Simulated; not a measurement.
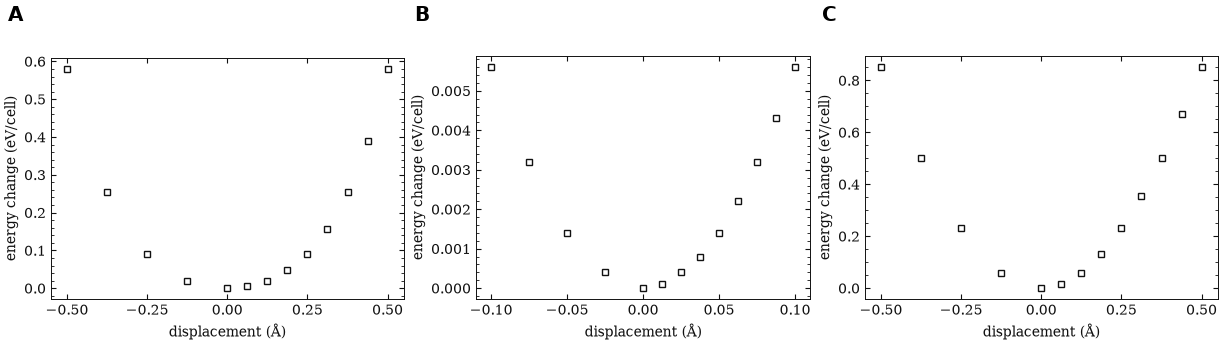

Each panel shows the energy change against displacement for one of these solids: CaO, Fm-3m (No. 225), 14.7 Å³/atom, moved element Ca, direction [1.0, 0.0, 0.0]; RbAu, Pm-3m (No. 221), 34.4 Å³/atom, moved element Rb, direction [-1.0, 0.0, 0.0]; TePt, P6_3/mmc (No. 194), 19.9 Å³/atom, moved element Pt, direction [0.0, 0.0, 1.0].

Computed with an electronic-structure code: all atoms of one element of a crystal moved along a line, all else fixed, by plane-wave density functional theory with PAW datasets, free energies less that of the undisturbed cell, pressure positive in compression; scalar-relativistic. Level: r2SCAN, no spin polarisation.

**Which panel belongs to which solid?**

A is CaO (energy change from 0.0000 eV/cell to 0.5797 eV/cell); B is RbAu (energy change from 0.0000 eV/cell to 0.0056 eV/cell); C is TePt (energy change from 0.0000 eV/cell to 0.8511 eV/cell).

For CaO, limits of the calculation: reference crystal is not relaxed.

For RbAu, limits of the calculation: reference crystal is not relaxed.

For TePt, limits of the calculation: reference crystal is not relaxed.

Cost: 24 of the runs behind this (r2SCAN single point; inputs of 2 to 4 atoms) needed 2.9 s to 1.8 min of wall time each (median 24 s), on one thread of Arm Neoverse N1 or Arm Neoverse V1. The hosts were shared, and the program was a development build.
